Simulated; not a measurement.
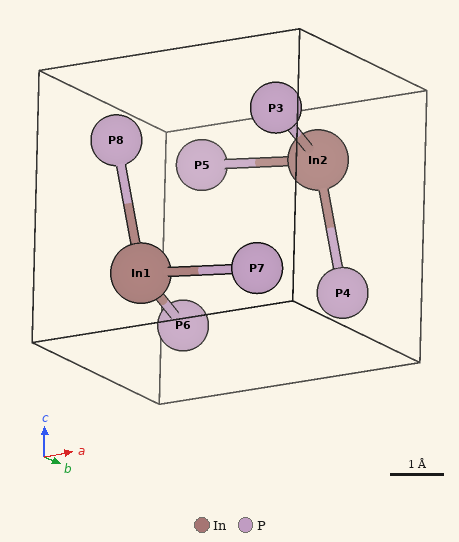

**Figure 1.** The input geometry (ball-and-stick view of the cell of the calculation, seen at an oblique angle; atoms are numbered from 1 in the order of the input). An atom can appear more than once, as a periodic image.

# Geometry relaxation of InP3 (part 1 of 2)

The run: geometry relaxation of InP3 (R-3m, 8 atoms in the cell). Method and program: DFT r2SCAN, scalar-relativistic, plane waves, PAW, no spin polarisation.

The structure derives from an entry of the Crystallography Open Database. It belongs to a series of runs on one base structure; here: relaxed functional: r2SCAN. Figures and captions count atoms from 1; the log counts them from 0 in places.

**The program's output**
```
Engine: dft, aarch64-unknown-linux-gnu
Pseudopotentials: kind: paw
Pseudopotential: In, paw, valence charge 13, recommended cutoff 500 eV (meta_gga), In.paw
Pseudopotential: P, paw, valence charge 5, recommended cutoff 500 eV (meta_gga), P.paw
Functional definition: r2SCAN
  parameter k0 = 0.174
  parameter k1 = 0.065
  parameter a1 = 4.9479
  exchange = r2scan_x(k0 = k0, k1 = k1, a1 = a1)
  correlation = r2scan_c
Crystal: 8 atoms, lattice volume = 158.337 Å³
Basis set: ecut = 500 eV, 4009 PW (Γ), exchange–correlation on 160×160×160 points (64 copies of the dense FFT grid, shifted against one another)
Bands: 36, of which v1, the nominal top of the filled ones, is band 28 counted from 1 (27 counted from 0)
Symmetry: 12 space group operations
Space group: R-3m (ITA 166), of the structure as read, at distance tolerance 5.4e-5 Å
k-points: 32 of 216
Non-local potential: In, projectors of the file, l = 0: 2, l = 1: 2, l = 2: 2, l = 3: 2
Non-local potential: P, projectors of the file, l = 0: 2, l = 1: 2, l = 2: 2
PAW form: soft (Blöchl's): semilocal exchange-correlation on the pseudo side does not see the compensation charge
PAW frozen core: In, regenerated for the run's functional (the file was generated under x = pbe(κ = 0.804, μ = 0.2195149727645171), c = pbe(β = 0.06672455060314922))
PAW frozen core: P, regenerated for the run's functional (the file was generated under x = pbe(κ = 0.804, μ = 0.2195149727645171), c = pbe(β = 0.06672455060314922))
PAW one-centre angular grid: In, 590 points (default); XC on 289 of its mesh's 2783 points in the sphere
PAW one-centre angular grid: P, 302 points (default); XC on 160 Gauss nodes
Initial density: superposition of atomic densities (neutral atoms: chi_scale 0, normalization atom), corrected by the library's trained network
Initial wavefunctions: pseudopotential atomic-orbital guess
Functional: x = r2scan, c = r2scan; τ floored in thin density (d = 2e-4 eV/Å³)
SCF iter   1: F=—  HF=-15779.670587 eV  |F-HF|=—  |Δ(HF+E_count)|=         —  Δρ=6.77e-3  dr2=4.83e-2  dr2_τ=5.32e-2  ethr=1.77e-3  ⟨swp⟩=9.3  Hψ=6351  notcnv=0  defer=1
preconditioner: auto → Kerker (q_TF=auto, 2.294 Å⁻¹)  [metal: Δε(μ)=0.020 eV  Ē_g=12.391 eV  σ=0.100 eV  W_gap=0.11  n_scr=26 (ndim 8)  ℏωp=22.1 eV  f_vac=0.000  D(μ)=1.57/eV (n_scr^D=6)]
SCF iter   2: F=—  HF=-15779.749468 eV  |F-HF|=—  |Δ(HF+E_count)|=   7.89e-2  Δρ=3.71e-3  dr2=1.38e-2  dr2_τ=3.33e-4  ethr=8.63e-5  ⟨swp⟩=2.0  Hψ=2485  notcnv=0  defer=72
SCF iter   3: F=—  HF=-15779.750717 eV  |F-HF|=—  |Δ(HF+E_count)|=   1.25e-3  Δρ=8.91e-4  dr2=9.62e-4  dr2_τ=3.62e-5  ethr=2.46e-5  ⟨swp⟩=2.1  Hψ=1979  notcnv=0  defer=72
SCF iter   4: F=—  HF=-15779.751134 eV  |F-HF|=—  |Δ(HF+E_count)|=   4.17e-4  Δρ=1.74e-4  dr2=6.02e-5  dr2_τ=1.18e-6  ethr=1.72e-6  ⟨swp⟩=2.5  Hψ=2030  notcnv=0  defer=72
SCF iter   5: F=—  HF=-15779.751152 eV  |F-HF|=—  |Δ(HF+E_count)|=   1.74e-5  Δρ=3.12e-5  dr2=2.94e-6  dr2_τ=1.51e-7  ethr=1.07e-7  ⟨swp⟩=2.0  Hψ=1859  notcnv=0  defer=72
SCF iter   6: F=—  HF=-15779.751152 eV  |F-HF|=—  |Δ(HF+E_count)|=   1.39e-7  Δρ=9.33e-6  dr2=2.23e-7  dr2_τ=2.33e-8  ethr=5.25e-9  ⟨swp⟩=2.9  Hψ=2291  notcnv=0  defer=72
SCF iter   7: F=-15779.751152 eV  HF=-15779.751152 eV  |F-HF|=9.70e-10  |Δ(HF+E_count)|=   3.49e-9  Δρ=3.24e-6  dr2=2.72e-8  dr2_τ=1.28e-9  ethr=1.79e-10  ⟨swp⟩=17.4  Hψ=9521  notcnv=0
SCF 1 converged in 7 iterations: F = -15779.751152 eV  dr2 = 2.72e-8
  greatest PAW one-centre occupation: 0.983 electrons in one spin orbital (limit 2), on the In atom at site 1 (counted from 0), in its partial waves of l = 2
relax step   1: F+E_penalty+E_count = -15779.75115171 eV  Δ(F+E_penalty+E_count) = +0.000e0 eV  max|allowed force component| = 7.596e-2 eV/Å  Δτ_max = 0.0000 Å  P = +1.593 GPa  Ω = 158.337 Å³  (7 SCF iters, dr2 threshold 1.00e-7 eV, accepted)
Crystal: 8 atoms, lattice volume = 166.581 Å³
Basis set: ecut = 500 eV, 4207 PW (Γ), exchange–correlation on 160×160×160 points (64 copies of the dense FFT grid, shifted against one another)
Initial density: handed on by an earlier stage of this run
Initial wavefunctions: those handed on with the density
iter 1 solved again at ethr=4.56e-5 eV; its pass at ethr=3.10e-3 eV (dr2=2.56e-2 eV) is discarded
SCF iter   1: F=—  HF=-15779.607391 eV  |F-HF|=—  |Δ(HF+E_count)|=         —  Δρ=3.92e-3  dr2=2.59e-2  dr2_τ=1.27e-1  ethr=4.56e-5  ⟨swp⟩=2.0  Hψ=6888  notcnv=0
preconditioner: auto → Kerker (q_TF=auto, 2.275 Å⁻¹)  [metal: Δε(μ)=0.041 eV  Ē_g=12.201 eV  σ=0.100 eV  W_gap=0.22  n_scr=26 (ndim 8)  ℏωp=21.5 eV  f_vac=0.001  D(μ)=1.86/eV (n_scr^D=6)]
SCF iter   2: F=—  HF=-15779.768044 eV  |F-HF|=—  |Δ(HF+E_count)|=   1.61e-1  Δρ=2.31e-3  dr2=7.04e-3  dr2_τ=3.26e-4  ethr=4.56e-5  ⟨swp⟩=2.5  Hψ=2377  notcnv=0
SCF iter   3: F=—  HF=-15779.768545 eV  |F-HF|=—  |Δ(HF+E_count)|=   5.01e-4  Δρ=1.24e-3  dr2=2.19e-3  dr2_τ=2.33e-5  ethr=1.26e-5  ⟨swp⟩=2.0  Hψ=1315  notcnv=0
SCF iter   4: F=—  HF=-15779.768997 eV  |F-HF|=—  |Δ(HF+E_count)|=   4.52e-4  Δρ=1.99e-4  dr2=8.84e-5  dr2_τ=1.31e-6  ethr=3.91e-6  ⟨swp⟩=2.4  Hψ=1682  notcnv=0
SCF iter   5: F=—  HF=-15779.769026 eV  |F-HF|=—  |Δ(HF+E_count)|=   2.88e-5  Δρ=4.49e-5  dr2=5.96e-6  dr2_τ=3.02e-7  ethr=1.58e-7  ⟨swp⟩=2.9  Hψ=2184  notcnv=0
SCF iter   6: F=—  HF=-15779.769026 eV  |F-HF|=—  |Δ(HF+E_count)|=   5.59e-7  Δρ=1.48e-5  dr2=8.53e-7  dr2_τ=6.55e-9  ethr=1.43e-9  ⟨swp⟩=15.8  Hψ=11664  notcnv=0
SCF iter   7: F=-15779.769026 eV  HF=-15779.769026 eV  |F-HF|=4.82e-8  |Δ(HF+E_count)|=   2.43e-8  Δρ=5.97e-6  dr2=1.34e-7  dr2_τ=2.11e-9  ethr=1.43e-9  ⟨swp⟩=10.8  Hψ=8087  notcnv=0
SCF 2 converged in 7 iterations: F = -15779.769026 eV  dr2 = 1.34e-7
relax step   2: F+E_penalty+E_count = -15779.76902615 eV  Δ(F+E_penalty+E_count) = -1.787e-2 eV  max|allowed force component| = 6.819e-2 eV/Å  Δτ_max = 0.0422 Å  P = -1.040 GPa  Ω = 166.581 Å³  energy of the carried Pulay correction = -8.785e-4 eV  (7 SCF iters, dr2 threshold 8.00e-7 eV, accepted)
Crystal: 8 atoms, lattice volume = 163.631 Å³
Basis set: ecut = 500 eV, 4087 PW (Γ), exchange–correlation on 160×160×160 points (64 copies of the dense FFT grid, shifted against one another)
iter 1 solved again at ethr=5.98e-6 eV; its pass at ethr=3.10e-3 eV (dr2=3.35e-3 eV) is discarded
SCF iter   1: F=—  HF=-15779.751110 eV  |F-HF|=—  |Δ(HF+E_count)|=         —  Δρ=1.45e-3  dr2=3.36e-3  dr2_τ=2.04e-2  ethr=5.98e-6  ⟨swp⟩=2.1  Hψ=7061  notcnv=0
preconditioner: auto → Kerker (q_TF=auto, 2.282 Å⁻¹)  [metal: Δε(μ)=0.033 eV  Ē_g=12.253 eV  σ=0.100 eV  W_gap=0.18  n_scr=26 (ndim 8)  ℏωp=21.7 eV  f_vac=0.000  D(μ)=1.53/eV (n_scr^D=6)]
SCF iter   2: F=—  HF=-15779.781582 eV  |F-HF|=—  |Δ(HF+E_count)|=   3.05e-2  Δρ=8.32e-4  dr2=1.15e-3  dr2_τ=4.16e-5  ethr=5.98e-6  ⟨swp⟩=2.6  Hψ=2212  notcnv=0
SCF iter   3: F=—  HF=-15779.781605 eV  |F-HF|=—  |Δ(HF+E_count)|=   2.25e-5  Δρ=4.97e-4  dr2=4.69e-4  dr2_τ=4.72e-6  ethr=2.06e-6  ⟨swp⟩=1.9  Hψ=1314  notcnv=0
SCF iter   4: F=—  HF=-15779.781629 eV  |F-HF|=—  |Δ(HF+E_count)|=   2.40e-5  Δρ=9.33e-5  dr2=2.87e-5  dr2_τ=2.48e-7  ethr=8.37e-7  ⟨swp⟩=2.3  Hψ=1643  notcnv=0
SCF iter   5: F=—  HF=-15779.781631 eV  |F-HF|=—  |Δ(HF+E_count)|=   2.61e-6  Δρ=2.61e-5  dr2=2.38e-6  dr2_τ=4.22e-8  ethr=5.13e-8  ⟨swp⟩=2.0  Hψ=2035  notcnv=0
SCF iter   6: F=-15779.781631 eV  HF=-15779.781631 eV  |F-HF|=1.34e-7  |Δ(HF+E_count)|=   5.37e-8  Δρ=8.75e-6  dr2=3.61e-7  dr2_τ=3.04e-9  ethr=1.43e-9  ⟨swp⟩=14.8  Hψ=9992  notcnv=0
SCF 3 converged in 6 iterations: F = -15779.781631 eV  dr2 = 3.61e-7
relax step   3: F+E_penalty+E_count = -15779.78163133 eV  Δ(F+E_penalty+E_count) = -1.261e-2 eV  max|allowed force component| = 1.529e-2 eV/Å  Δτ_max = 0.0181 Å  P = -0.031 GPa  Ω = 163.631 Å³  energy of the carried Pulay correction = -5.692e-4 eV  (6 SCF iters, dr2 threshold 8.00e-7 eV, accepted)
Crystal: 8 atoms, lattice volume = 163.343 Å³
Basis set: ecut = 500 eV, 4123 PW (Γ), exchange–correlation on 160×160×160 points (64 copies of the dense FFT grid, shifted against one another)
iter 1 solved again at ethr=1.04e-6 eV; its pass at ethr=3.10e-3 eV (dr2=5.80e-4 eV) is discarded
SCF iter   1: F=—  HF=-15779.777623 eV  |F-HF|=—  |Δ(HF+E_count)|=         —  Δρ=6.60e-4  dr2=5.47e-4  dr2_τ=4.86e-3  ethr=1.04e-6  ⟨swp⟩=3.2  Hψ=6372  notcnv=0
preconditioner: auto → Kerker (q_TF=auto, 2.282 Å⁻¹)  [metal: Δε(μ)=0.056 eV  Ē_g=12.256 eV  σ=0.100 eV  W_gap=0.29  n_scr=26 (ndim 8)  ℏωp=21.7 eV  f_vac=0.000  D(μ)=1.67/eV (n_scr^D=6)]
SCF iter   2: F=—  HF=-15779.782364 eV  |F-HF|=—  |Δ(HF+E_count)|=   4.74e-3  Δρ=3.31e-4  dr2=1.21e-4  dr2_τ=6.73e-6  ethr=9.77e-7  ⟨swp⟩=2.9  Hψ=2123  notcnv=0
SCF iter   3: F=—  HF=-15779.782396 eV  |F-HF|=—  |Δ(HF+E_count)|=   3.20e-5  Δρ=1.96e-4  dr2=5.45e-5  dr2_τ=7.47e-7  ethr=2.16e-7  ⟨swp⟩=1.8  Hψ=1343  notcnv=0
SCF iter   4: F=—  HF=-15779.782411 eV  |F-HF|=—  |Δ(HF+E_count)|=   1.51e-5  Δρ=3.66e-5  dr2=4.57e-6  dr2_τ=8.43e-8  ethr=9.73e-8  ⟨swp⟩=2.2  Hψ=1653  notcnv=0
SCF iter   5: F=—  HF=-15779.782412 eV  |F-HF|=—  |Δ(HF+E_count)|=   1.13e-7  Δρ=1.07e-5  dr2=5.23e-7  dr2_τ=2.10e-9  ethr=8.16e-9  ⟨swp⟩=2.1  Hψ=2083  notcnv=0
SCF iter   6: F=-15779.782411 eV  HF=-15779.782412 eV  |F-HF|=2.48e-8  |Δ(HF+E_count)|=   3.19e-8  Δρ=3.48e-6  dr2=5.71e-8  dr2_τ=1.89e-9  ethr=2.70e-10  ⟨swp⟩=13.4  Hψ=9304  notcnv=0
SCF 4 converged in 6 iterations: F = -15779.782411 eV  dr2 = 5.71e-8
relax step   4: F+E_penalty+E_count = -15779.78241149 eV  Δ(F+E_penalty+E_count) = -7.802e-4 eV  max|allowed force component| = 9.153e-3 eV/Å  Δτ_max = 0.0096 Å  P = +0.005 GPa  Ω = 163.343 Å³  energy of the carried Pulay correction = -5.388e-4 eV  (6 SCF iters, dr2 threshold 1.51e-7 eV, accepted)
Initial wavefunctions: pseudopotential atomic-orbital guess (no wavefunctions were taken with the density)
iter 1 solved again at ethr=5.12e-7 eV; its pass at ethr=3.10e-3 eV (dr2=2.87e-4 eV) is discarded
SCF iter   1: F=—  HF=-15779.782997 eV  |F-HF|=—  |Δ(HF+E_count)|=         —  Δρ=2.58e-5  dr2=1.94e-7  dr2_τ=8.08e-7  ethr=5.12e-7  ⟨swp⟩=4.0  Hψ=9738  notcnv=0
eigensolver tolerance schedule: the retry pair's looser diagonalisation over-reported the residual by 1481.01 of it (diagonalisation noise at 0.32 of the residual, at the tolerance the schedule requests for it); recorded, not acted on — ethr = c·dr2/N_el stays at c = 1.0e-1
preconditioner: auto → Kerker (q_TF=auto, 2.282 Å⁻¹)  [metal: Δε(μ)=0.056 eV  Ē_g=12.257 eV  σ=0.100 eV  W_gap=0.29  n_scr=26 (ndim 8)  ℏωp=21.7 eV  f_vac=0.000  D(μ)=1.67/eV (n_scr^D=6)]
SCF iter   2: F=—  HF=-15779.782999 eV  |F-HF|=—  |Δ(HF+E_count)|=   1.91e-6  Δρ=1.37e-5  dr2=6.69e-8  dr2_τ=3.29e-8  ethr=3.46e-10  ⟨swp⟩=3.2  Hψ=2458  notcnv=0
SCF iter   3: F=—  HF=-15779.782999 eV  |F-HF|=—  |Δ(HF+E_count)|=   2.97e-7  Δρ=1.85e-6  dr2=9.57e-9  dr2_τ=3.93e-10  ethr=1.19e-10  ⟨swp⟩=2.0  Hψ=2053  notcnv=0
SCF iter   4: F=—  HF=-15779.782999 eV  |F-HF|=—  |Δ(HF+E_count)|=   1.64e-9  Δρ=6.72e-7  dr2=1.61e-9  dr2_τ=5.82e-11  ethr=1.71e-11  ⟨swp⟩=2.0  Hψ=1954  notcnv=0
SCF iter   5: F=—  HF=-15779.782999 eV  |F-HF|=—  |Δ(HF+E_count)|=  1.38e-10  Δρ=2.38e-7  dr2=1.87e-10  dr2_τ=1.28e-11  ethr=2.88e-12  ⟨swp⟩=2.9  Hψ=2110  notcnv=0
SCF iter   6: F=-15779.782999 eV  HF=-15779.782999 eV  |F-HF|=1.82e-12  |Δ(HF+E_count)|=  1.64e-11  Δρ=5.85e-8  dr2=6.12e-12  dr2_τ=5.12e-13  ethr=1.00e-12  ⟨swp⟩=11.0  Hψ=7032  notcnv=0
SCF 5 converged in 6 iterations: F = -15779.782999 eV  dr2 = 6.12e-12
relax step   5: F+E_penalty+E_count = -15779.78299933 eV  Δ(F+E_penalty+E_count) = -5.878e-4 eV  max|allowed force component| = 9.110e-3 eV/Å  Δτ_max = 0.0000 Å  P = +0.006 GPa  Ω = 163.343 Å³  stress off target by 2.67e-2 GPa  SCF on the basis re-selected at this cell (its energy is not comparable with the rows above)  (6 SCF iters)
```

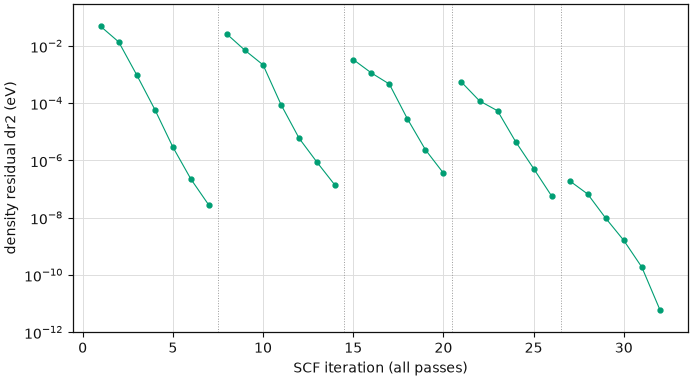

**Figure 2.** Convergence of the self-consistent field: density residual dr2 against the SCF iteration. The dotted lines part the SCF passes of the relaxation: geometry steps, rejected trials and re-solves on a re-selected basis. The 5 passes take 6 to 7 iterations each, 32 in all.

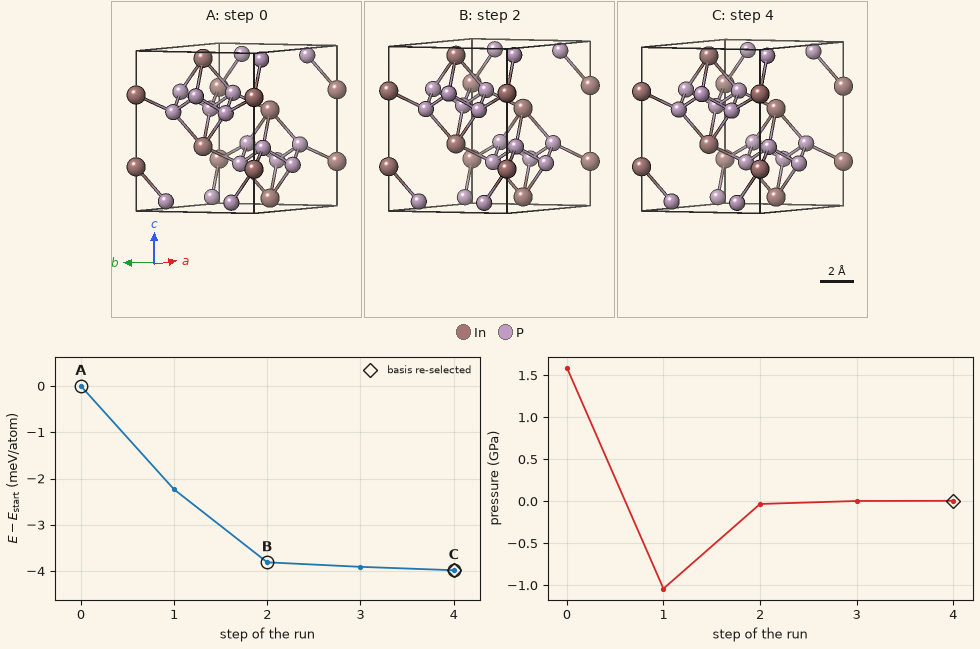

**Figure 3.** Frames of the relaxation (ball-and-stick view of the cell 3 times as large as that of the calculation, set on its symmetry axes, seen at an oblique angle) above the curves, on which the letters mark them (the first geometry is step 0 here and step 1 in the log).

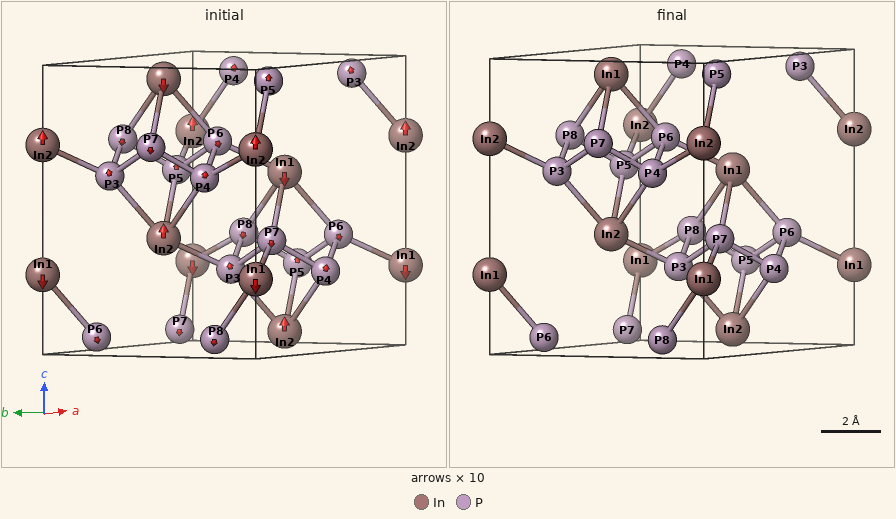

**Figure 4.** Before (left) and after (right) the relaxation, at one scale (ball-and-stick view of the cell 3 times as large as that of the calculation, set on its symmetry axes, seen at an oblique angle). The red arrows give the displacements (without the part carried along by the change of the cell), magnified 10 times. The largest moves relative to the cell, 0.052 Å, are those of In1 and In2. By element the largest moves are In 0.052 Å, P 0.025 Å. The drawn cell changes as follows: a = b 7.449 → 7.483 Å (+0.5 %), c 9.885 → 10.106 Å (+2.2 %); the volume changes by +3.2 %. Among the contacts that change: In1–P6 2.636 → 2.662 Å. The space group stays R-3m (No. 166). Over 3 geometry steps the energy falls by 3.9 meV per atom. The largest force component goes from 0.076 to 0.0091 eV/Å. Pressure: 1.59 GPa at the start and 0.01 GPa at the end. A last SCF at the same geometry on a re-selected plane-wave basis shifts the energy by −0.1 meV per atom. (Atoms are counted from 1 in the order of the input.)

Timing: the r2SCAN cell relaxation behind this (8 atoms in its input) took 2.6 min of wall time on 2 threads of Arm Neoverse N1, with a peak memory of 0.79 GiB. Command: `dft run input.yaml --threads 2 --pin off --max-ram 5120MiB --backend cpu --events-out ev --progress --plain --runs-dir out`. The host was shared, and the program was a development build.
